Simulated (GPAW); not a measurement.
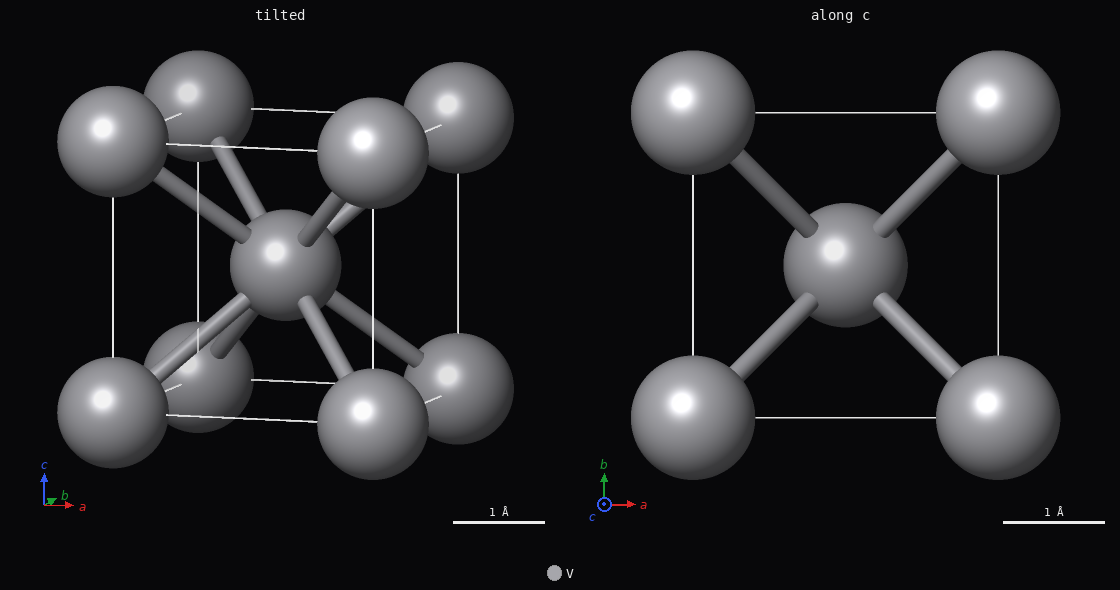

V, body-centred cubic (W type), space group Im-3m (No. 229), a = 3.029 Å, b = 3.029 Å, c = 3.029 Å, α = 90.00°, β = 90.00°, γ = 90.00°. A ball-and-stick rendering, viewed slightly off an axis and along the c axis. The edges of the conventional unit cell are marked. This one geometry was run with four functionals. The cell is a structure as deposited in the Crystallography Open Database.

Alike in all runs: GPAW 26.7.0; potentials PAW data sets generated in the run's folder for this functional; cutoff 600 eV; k mesh 10 × 10 × 10 on the run's cell of 1 atom; occupations fermi-dirac, width 0.05 eV; collinear spin, ferromagnetic start; no spin-orbit coupling. All runs are metallic. Two further levels, run on potentials with other valence shells, are left out.

| level | pressure (GPa) |
| --- | --- |
| PBE | -3.7 |
| LDA | -16.4 |
| BP86 | ? |
| BLYP | 0.4 |

Question: Fill in the row of BP86.

Answer: Pressure -4.6 GPa. That is between LDA and PBE in pressure.

Question: Order the levels by the equilibrium volume that these pressures point to, smallest first.

Answer: LDA (-16.4 GPa), BP86 (-4.6 GPa), PBE (-3.7 GPa), BLYP (0.4 GPa). A higher pressure at one volume points to a larger equilibrium volume, as long as the bulk moduli are alike; rows a few tenths of a GPa apart can't be told apart.

Wall times: LDA band structure, 22 s; BP86 band structure, 25 s; BLYP band structure, 27 s; PBE band structure, 31 s. They ran on one thread of Arm Neoverse V2 or Intel Xeon Platinum 8488C (Sapphire Rapids). Each time covers all that its run computed. The hosts were shared, so the times are rough.
